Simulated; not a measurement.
# Li2O (Fm-3m): the equilibrium volume

Aim: the volume at which the pressure of Li2O (Fm-3m) vanishes.

Program: an electronic-structure code. Level of theory: DFT r²SCAN, scalar-relativistic, plane waves, PAW (the target; the first runs use scalar-relativistic PBE). These are calculated values, not measurements.

## Step 1: The starting structure

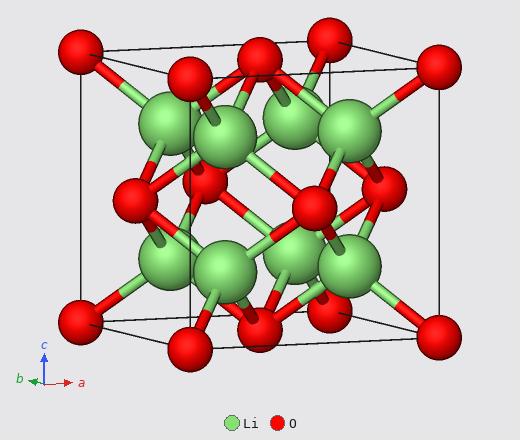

Start, viewed slightly off an axis; lithium green, oxygen red. Atoms on the faces are drawn again on the opposite ones. The cell drawn here is the conventional one.

As a file:

```cif
data_structure
_symmetry_space_group_name_H-M 'Fm-3m'
_symmetry_Int_Tables_number 225
_cell_length_a 4.6627
_cell_length_b 4.6627
_cell_length_c 4.6627
_cell_angle_alpha 90.000
_cell_angle_beta 90.000
_cell_angle_gamma 90.000
_cell_volume 101.37
loop_
_atom_site_label
_atom_site_type_symbol
_atom_site_symmetry_multiplicity
_atom_site_Wyckoff_symbol
_atom_site_fract_x
_atom_site_fract_y
_atom_site_fract_z
_atom_site_occupancy
Li1 Li 8 c 0.25000 0.75000 0.75000 1
O1 O 4 a 0.00000 0.00000 0.00000 1
```

## Step 2: At the starting volume (PBE, 8×8×8 mesh)

The input, input.yaml:

```yaml
crystal:
  lattice:
    - [0.0, 2.3313690113, 2.3313690113]
    - [2.3313690113, 0.0, 2.3313690113]
    - [2.3313690113, 2.3313690113, 0.0]
  atoms:
    - { symbol: Li, position: [0.25, 0.25, 0.25] }
    - { symbol: Li, position: [0.75, 0.75, 0.75] }
    - { symbol: O, position: [0.0, 0.0, 0.0] }
basis:
  ecutwfc: 420
  ecutrho_ratio: 4
kpoints:
  mp_grid: { grid: [8, 8, 8] }
hamiltonian:
  xc: pbe
scf:
  occupations: { method: gaussian, width: 0.05 }
output:
  forces: true
  stress: true
  eigenvalues: true
```

Started as:

```bash
$ dft run input.yaml --threads 4 --pin off --max-ram 7168MiB --backend cpu --events-out ev --progress --plain --runs-dir out
```

Log, cut to the lines that bear on the results:

```text
Warning: RAYON_NUM_THREADS=4 ignored (pool sized by the plan → 4); use --threads N
[...]
Pseudopotentials: kind: paw
Pseudopotential: Li, paw, valence charge 3, recommended cutoff 420 eV (normal), Li.paw
Pseudopotential: O, paw, valence charge 6, recommended cutoff 420 eV (normal), O.paw
Functional definition: PBE
[...]
Crystal: 3 atoms, lattice volume = 25.343 Å³
Basis set: ecut = 420 eV, 531 PW (Γ), exchange–correlation on 48×48×48 points (8 copies of the dense FFT grid, shifted against one another)
Bands: 10, of which v1, the nominal top of the filled ones, is band 6 counted from 1 (5 counted from 0)
Symmetry: 48 space group operations
Space group: Fm-3m (ITA 225), of the structure as read, at distance tolerance 2.9e-5 Å
k-points: 29 of 512
[...]
SCF iter   1: F=—  HF=-979.859376 eV  |F-HF|=—  |Δ(HF+E_count)|=         —  Δρ=4.80e-4  dr2=1.12e-5  ethr=1.77e-3  ⟨swp⟩=5.2  Hψ=1631  notcnv=0
[...]
SCF iter   6: F=-979.859385 eV  HF=-979.859385 eV  |F-HF|=5.23e-10  |Δ(HF+E_count)|=  6.01e-10  Δρ=1.87e-6  dr2=6.79e-10  ethr=5.94e-11  ⟨swp⟩=2.0  Hψ=795  notcnv=0
[...]
SCF converged after 6 iterations
Free energy (F): -979.859385 eV
[...]
E sigma→0 (E₀):  -979.859385 eV
Fermi energy:    5.210200 eV
[...]
--- Forces (eV/Å), atoms counted from 1 ---
  atom   1  Li    -0.00000000     0.00000000    -0.00000000
  atom   2  Li    -0.00000000     0.00000000     0.00000000
  atom   3  O     -0.00000000     0.00000000    -0.00000000
[...]
--- Stress (GPa, compression-positive) ---
       -1.794524      -0.000000      -0.000000
       -0.000000      -1.794524      -0.000000
       -0.000000      -0.000000      -1.794524
  P = ⅓ Tr σ = -1.7945 GPa (-17.945 kbar)
--- Band table (eV; the first three rows and the last of 29) ---
  k-point 0: bands = ["-40.2725", "-39.9711", "-12.6552", "2.7419", "2.7419", "2.7419", "7.8057", "14.5249", "14.5249", "14.5249"]
[...]
```

It took 3.8 s on 4 threads of Intel Xeon at 2.50GHz (Skylake/Cascade Lake), shared host; peak memory 0.28 GiB.

Read off: volume 8.448 Å³/atom, pressure -1.79 GPa, gap on the mesh 4.94 eV.

## Step 3: Volume 8.347 Å³/atom (PBE, 8×8×8 mesh)

input.yaml: that of step 2 with these lines changed.

```diff
@@ -2,5 +2,5 @@
   lattice:
-    - [0.0, 2.3313690113, 2.3313690113]
-    - [2.3313690113, 0.0, 2.3313690113]
-    - [2.3313690113, 2.3313690113, 0.0]
+    - [0.0, 2.3220345842, 2.3220345842]
+    - [2.3220345842, 0.0, 2.3220345842]
+    - [2.3220345842, 2.3220345842, 0.0]
   atoms:
```

Started as:

```bash
$ dft run input.yaml --threads 4 --pin off --max-ram 7168MiB --backend cpu --events-out ev --progress --plain --runs-dir out
```

Log:

```text
Warning: RAYON_NUM_THREADS=4 ignored (pool sized by the plan → 4); use --threads N
Engine: dft, x86_64-unknown-linux-gnu
[... 4 set-up lines as earlier in the session ...]
  parameter kappa = 0.804
  parameter beta = 0.06672455060314922
  exchange = pbe_x(kappa = kappa, mu = beta*pi^2/3)
  correlation = pbe_c(beta = beta)
Crystal: 3 atoms, lattice volume = 25.040 Å³
Basis set: ecut = 420 eV, 531 PW (Γ), exchange–correlation on 48×48×48 points (8 copies of the dense FFT grid, shifted against one another)
Bands: 10, of which v1, the nominal top of the filled ones, is band 6 counted from 1 (5 counted from 0)
[... 2 set-up lines as earlier in the session ...]
k-points: 29 of 512
Non-local potential: Li, projectors of the file, l = 0: 3, l = 1: 2, l = 2: 1
Non-local potential: O, projectors of the file, l = 0: 2, l = 1: 2, l = 2: 1
PAW form: soft (Blöchl's): semilocal exchange-correlation on the pseudo side does not see the compensation charge
PAW one-centre angular grid: Li, 110 points (default); XC on 64 Gauss nodes
PAW one-centre angular grid: O, 110 points (default); XC on 64 Gauss nodes
Initial density: superposition of atomic densities (neutral atoms: chi_scale 0, normalization atom), corrected by the library's trained network
Initial wavefunctions: pseudopotential atomic-orbital guess
Functional: x = pbe(κ = 0.804, μ = 0.2195149727645171), c = pbe(β = 0.06672455060314922)
SCF iter   1: F=—  HF=-979.861898 eV  |F-HF|=—  |Δ(HF+E_count)|=         —  Δρ=4.91e-4  dr2=1.14e-5  ethr=1.77e-3  ⟨swp⟩=5.2  Hψ=1633  notcnv=0
preconditioner: auto → none  [insulator: Δε(μ)=4.957 eV  Ē_g=15.776 eV  σ=0.050 eV  W_gap=1.00  n_scr=8 (ndim 8)  ℏωp=21.0 eV  f_vac=0.000  D(μ)=0.00/eV (n_scr^D=0)  ε∞_Penn≈2.8]
SCF iter   2: F=—  HF=-979.861873 eV  |F-HF|=—  |Δ(HF+E_count)|=   2.56e-5  Δρ=5.84e-4  dr2=6.76e-5  ethr=9.52e-8  ⟨swp⟩=2.5  Hψ=690  notcnv=0
SCF iter   3: F=—  HF=-979.861879 eV  |F-HF|=—  |Δ(HF+E_count)|=   5.91e-6  Δρ=2.61e-4  dr2=1.36e-5  ethr=9.52e-8  ⟨swp⟩=2.0  Hψ=406  notcnv=0
SCF iter   4: F=—  HF=-979.861886 eV  |F-HF|=—  |Δ(HF+E_count)|=   7.26e-6  Δρ=3.88e-5  dr2=1.69e-7  ethr=9.52e-8  ⟨swp⟩=2.1  Hψ=406  notcnv=0
iter 5 did not close the SCF: its close was put off for the readings that it lacked (scf_convergence_deferred on its scf_iter line)
SCF iter   5: F=-979.861886 eV  HF=-979.861886 eV  |F-HF|=1.38e-8  |Δ(HF+E_count)|=   2.79e-8  Δρ=9.99e-6  dr2=1.84e-8  ethr=1.41e-9  ⟨swp⟩=2.0  Hψ=362  notcnv=0
SCF iter   6: F=-979.861886 eV  HF=-979.861886 eV  |F-HF|=1.50e-9  |Δ(HF+E_count)|=   3.00e-9  Δρ=3.08e-6  dr2=1.91e-9  ethr=1.53e-10  ⟨swp⟩=2.0  Hψ=820  notcnv=0
SCF 1 converged in 6 iterations: F = -979.861886 eV  dr2 = 1.91e-9
SCF converged after 6 iterations
Free energy (F): -979.861886 eV
Harris-Foulkes:  -979.861886 eV  (|F-HF|=1.50e-9)
Internal energy: -979.861886 eV  (E = F + TS)
E sigma→0 (E₀):  -979.861886 eV
Fermi energy:    5.302621 eV
--- Per-component energies (eV) ---
  E_band       = -175.021110
  E_kinetic    = 222.273718
  E_local      = -571.814839  (includes V_loc(G=0)·N_el)
  E_nonlocal   = -18.136107
  E_hartree    = 189.203709
  E_xc         = -97.456787
  E_vxc        = -124.712037  (∫ρ·V_xc dr)
  E_paw        = -200.175580  (= ΣΔE_a)
  E_vpaw       = -61.040995  (= ΣTr[D̂ρ^β])
  E_aug_tail   = 0.002595  (compensation charges beyond the density's cutoff)
  E_ewald      = -503.758596
  E_smearing   = -0.000000  (= −TS)
  E_closure    = -0.000000  (closes the sum)
  Σ components = -979.861886   (vs F -979.861886, Δ=0.00e0)
--- Forces (eV/Å), atoms counted from 1 ---
  atom   1  Li     0.00000000     0.00000000    -0.00000000
  atom   2  Li     0.00000000     0.00000000    -0.00000000
  atom   3  O     -0.00000000     0.00000000     0.00000000
  max |Σ_I F_I| component: 4.63e-17 eV/Å
--- Stress (GPa, compression-positive) ---
       -0.902657       0.000000      -0.000000
        0.000000      -0.902657       0.000000
        0.000000      -0.000000      -0.902657
  P = ⅓ Tr σ = -0.9027 GPa (-9.027 kbar)
--- Band table (eV; the first three rows and the last of 29) ---
  k-point 0: bands = ["-40.1664", "-39.8531", "-12.5941", "2.8223", "2.8223", "2.8223", "7.9728", "14.6747", "14.6747", "14.6747"]
  k-point 1: bands = ["-40.1526", "-39.8633", "-12.5644", "2.3180", "2.7524", "2.7524", "8.3929", "14.6812", "14.8859", "14.8859"]
  k-point 2: bands = ["-40.1143", "-39.8931", "-12.4893", "1.2916", "2.5924", "2.5924", "9.3935", "14.4309", "15.1425", "15.1425"]
  k-point 28: bands = ["-39.9931", "-39.9931", "-12.3151", "1.0411", "1.3544", "1.3544", "9.9461", "13.1325", "16.7473", "16.7473"]
```

It took 3.1 s on 4 threads of Intel Xeon at 2.50GHz (Skylake/Cascade Lake), shared host; peak memory 0.29 GiB.

This gives: volume 8.347 Å³/atom, pressure -0.90 GPa, gap on the mesh 4.96 eV.

## Step 4: Stepping to 8.251 Å³/atom (PBE, 8×8×8 mesh)

input.yaml: that of step 3 with these lines changed.

```diff
@@ -2,5 +2,5 @@
   lattice:
-    - [0.0, 2.3220345842, 2.3220345842]
-    - [2.3220345842, 0.0, 2.3220345842]
-    - [2.3220345842, 2.3220345842, 0.0]
+    - [0.0, 2.313110598, 2.313110598]
+    - [2.313110598, 0.0, 2.313110598]
+    - [2.313110598, 2.313110598, 0.0]
   atoms:
```

Started as:

```bash
$ dft run input.yaml --threads 4 --pin off --max-ram 7168MiB --backend cpu --events-out ev --progress --plain --runs-dir out
```

Log:

```text
Warning: RAYON_NUM_THREADS=4 ignored (pool sized by the plan → 4); use --threads N
[... 9 set-up lines as earlier in the session ...]
Crystal: 3 atoms, lattice volume = 24.753 Å³
Basis set: ecut = 420 eV, 531 PW (Γ), exchange–correlation on 48×48×48 points (8 copies of the dense FFT grid, shifted against one another)
Bands: 10, of which v1, the nominal top of the filled ones, is band 6 counted from 1 (5 counted from 0)
[... 2 set-up lines as earlier in the session ...]
k-points: 29 of 512
[... 8 set-up lines as earlier in the session ...]
SCF iter   1: F=—  HF=-979.862735 eV  |F-HF|=—  |Δ(HF+E_count)|=         —  Δρ=4.96e-4  dr2=1.06e-5  ethr=1.77e-3  ⟨swp⟩=5.2  Hψ=1632  notcnv=0
preconditioner: auto → none  [insulator: Δε(μ)=4.980 eV  Ē_g=15.879 eV  σ=0.050 eV  W_gap=1.00  n_scr=8 (ndim 8)  ℏωp=21.1 eV  f_vac=0.000  D(μ)=0.00/eV (n_scr^D=0)  ε∞_Penn≈2.8]
SCF iter   2: F=—  HF=-979.862727 eV  |F-HF|=—  |Δ(HF+E_count)|=   8.17e-6  Δρ=5.85e-4  dr2=6.62e-5  ethr=8.83e-8  ⟨swp⟩=2.4  Hψ=684  notcnv=0
SCF iter   3: F=—  HF=-979.862732 eV  |F-HF|=—  |Δ(HF+E_count)|=   5.57e-6  Δρ=2.63e-4  dr2=1.33e-5  ethr=8.83e-8  ⟨swp⟩=2.0  Hψ=406  notcnv=0
SCF iter   4: F=—  HF=-979.862739 eV  |F-HF|=—  |Δ(HF+E_count)|=   7.16e-6  Δρ=4.01e-5  dr2=1.83e-7  ethr=8.83e-8  ⟨swp⟩=2.0  Hψ=406  notcnv=0
iter 5 did not close the SCF: its close was put off for the readings that it lacked (scf_convergence_deferred on its scf_iter line)
SCF iter   5: F=-979.862739 eV  HF=-979.862739 eV  |F-HF|=1.46e-8  |Δ(HF+E_count)|=   2.35e-8  Δρ=1.03e-5  dr2=1.95e-8  ethr=1.53e-9  ⟨swp⟩=2.0  Hψ=358  notcnv=0
SCF iter   6: F=-979.862739 eV  HF=-979.862739 eV  |F-HF|=1.57e-9  |Δ(HF+E_count)|=   3.52e-9  Δρ=3.18e-6  dr2=2.01e-9  ethr=1.62e-10  ⟨swp⟩=2.0  Hψ=815  notcnv=0
SCF 1 converged in 6 iterations: F = -979.862739 eV  dr2 = 2.01e-9
SCF converged after 6 iterations
Free energy (F): -979.862739 eV
Harris-Foulkes:  -979.862739 eV  (|F-HF|=1.57e-9)
Internal energy: -979.862739 eV  (E = F + TS)
E sigma→0 (E₀):  -979.862739 eV
Fermi energy:    5.392351 eV
--- Per-component energies (eV) ---
  E_band       = -174.073920
  E_kinetic    = 222.557555
  E_local      = -569.111960  (includes V_loc(G=0)·N_el)
  E_nonlocal   = -18.100442
  E_hartree    = 188.235497
  E_xc         = -97.534811
  E_vxc        = -124.819017  (∫ρ·V_xc dr)
  E_paw        = -200.209092  (= ΣΔE_a)
  E_vpaw       = -61.072765  (= ΣTr[D̂ρ^β])
  E_aug_tail   = 0.002613  (compensation charges beyond the density's cutoff)
  E_ewald      = -505.702098
  E_smearing   = -0.000000  (= −TS)
  E_closure    = 0.000000  (closes the sum)
  Σ components = -979.862739   (vs F -979.862739, Δ=0.00e0)
--- Forces (eV/Å), atoms counted from 1 ---
  atom   1  Li    -0.00000000    -0.00000000     0.00000000
  atom   2  Li    -0.00000000    -0.00000000     0.00000000
  atom   3  O     -0.00000000     0.00000000     0.00000000
  max |Σ_I F_I| component: 5.55e-17 eV/Å
--- Stress (GPa, compression-positive) ---
       -0.005285       0.000000       0.000000
       -0.000000      -0.005285      -0.000000
       -0.000000       0.000000      -0.005285
  P = ⅓ Tr σ = -0.0053 GPa (-0.053 kbar)
--- Band table (eV; the first three rows and the last of 29) ---
  k-point 0: bands = ["-40.0641", "-39.7390", "-12.5344", "2.9006", "2.9006", "2.9006", "8.1352", "14.8197", "14.8197", "14.8197"]
  k-point 1: bands = ["-40.0498", "-39.7496", "-12.5046", "2.3922", "2.8300", "2.8300", "8.5541", "14.8335", "15.0336", "15.0336"]
  k-point 2: bands = ["-40.0099", "-39.7805", "-12.4290", "1.3559", "2.6674", "2.6674", "9.5547", "14.5986", "15.2924", "15.2924"]
  k-point 28: bands = ["-39.8840", "-39.8840", "-12.2540", "1.0933", "1.4189", "1.4189", "10.0671", "13.2983", "16.9583", "16.9583"]
```

Wall time 3 s (4 threads of Intel Xeon at 2.50GHz (Skylake/Cascade Lake), shared host); peak memory 0.29 GiB.

In short: volume 8.251 Å³/atom, pressure -0.01 GPa, mesh gap 4.98 eV.

(Continued in part 2 of 2.)
